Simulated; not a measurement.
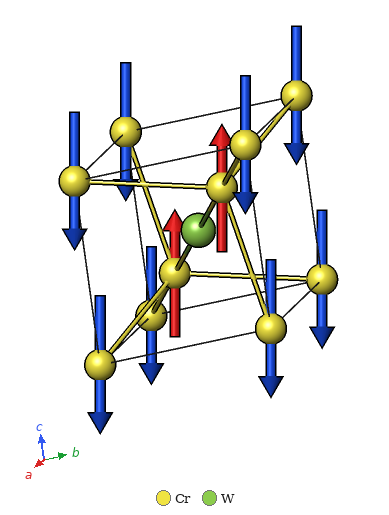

The image is a ball-and-stick drawing of a crystal, viewed slightly off an axis. Lines trace the edges of the simulation cell. Arrows are the site magnetic moments above 0.25 μB; longer means larger, and red and blue are up and down (without spin-orbit coupling the axis itself is arbitrary).

This is the state reached for Cr3W. The calculation used DFT PBE, scalar-relativistic, plane waves, PAW, with wavefunction cutoff 420 eV, a 12×12×12 grid in reciprocal space, Gaussian smearing of 0.1 eV, collinear spins.

> Which kind of magnetic order is this?

Ferrimagnetic (within this cell). Site moments: 2 Cr +0.6 μB and 1 Cr −0.8 μB. The net spin moment of the whole cell is 0.1 μB.

Provenance: a structure listed in the Materials Project, with elements exchanged, so it need not be a known form of the compound. Relaxation method: unnamed code, DFT PBE, scalar-relativistic, plane waves, PAW.

Time and hardware: the PBE cell relaxation behind this (4 atoms in its input) took 67 s (wall time) on one thread of AMD EPYC 7R43 (Zen 3), with a peak memory of 0.59 GiB. The host was shared, and the program was a development build.
